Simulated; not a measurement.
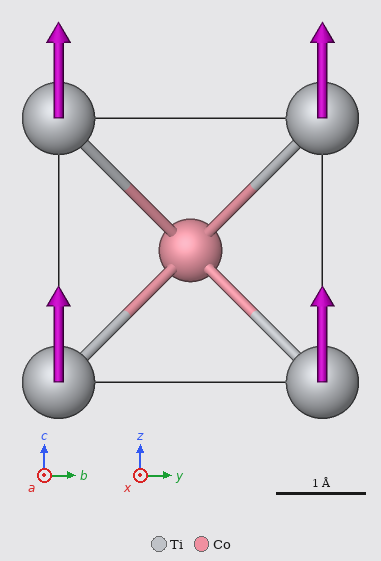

Solid TiCo (Pm-3m): the whole Ti sublattice is shifted rigidly, along Cartesian [0 0 1], all else fixed. The picture shows the reference cell. The purple arrows give the direction of positive displacement. A ball-and-stick model of the cell of the calculation, seen along the a axis.

Level of theory: DFT PBE, scalar-relativistic, plane waves, PAW. Settings: plane-wave cutoff 420 eV; k-point mesh 16 × 16 × 16; occupations gaussian; smearing width 0.15 eV; collinear spin. Energies (free energies at the smearing named) are counted from the cell as listed in its source, which wasn't relaxed.

```
Ti Co
1.0
     2.98611    0.00000    0.00000
     0.00000    2.98611    0.00000
     0.00000    0.00000    2.98611
Ti Co
1 1
Direct
  0.00000 0.00000 0.00000
  0.50000 0.50000 0.50000
```

### Predict the energy profile (the displacement: −0.1000, −0.0750, −0.0500, −0.0250, 0.0000, 0.0125, 0.0250, 0.0375, 0.0500, 0.0625, 0.0750, 0.0875, 0.1000 Å).

```tsv
displacement (Å)	energy change (meV/cell)
−0.1000	25.0
−0.0750	14.1
−0.0500	6.3
−0.0250	1.6
0.0000	0.0
0.0125	0.4
0.0250	1.6
0.0375	3.5
0.0500	6.3
0.0625	9.8
0.0750	14.1
0.0875	19.1
0.1000	25.0
```

Points that are alike by symmetry were computed once.

Of the computed points the lowest is at the displacement 0.00 Å, 0.0 meV/cell. The end points stand at 25.0 meV/cell (−0.10 Å) and 25.0 meV/cell (0.10 Å). A fit over the points gives a curvature at zero of about 5 eV/Å² per cell. The well is symmetric. At the highest point the shortest interatomic distance is 2.53 Å, against 2.59 Å in the reference. The distortion takes the space group from Pm-3m to P4mm.

As a plot (hollow markers are points alike by symmetry):

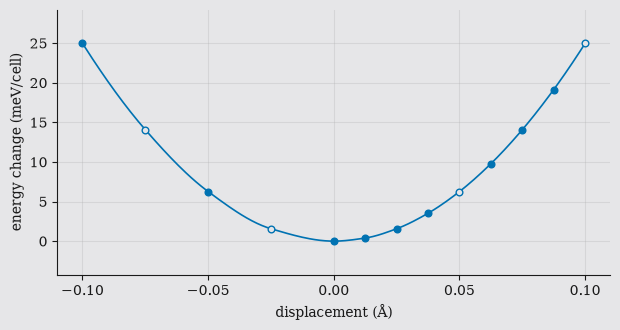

Run times: 9 of the runs behind this (PBE single point; inputs of 2 atoms) needed 15 to 65 s of wall time each (median 62 s), on one thread of Arm Neoverse V2 or Intel Xeon Platinum 8259CL (Skylake/Cascade Lake). Launch command: `dft run input.yaml --threads 1 --pin off --max-ram 2560MiB --backend cpu --events-out ev --progress --plain --runs-dir out`. The hosts were shared, so the times are rough. The program was a development build.
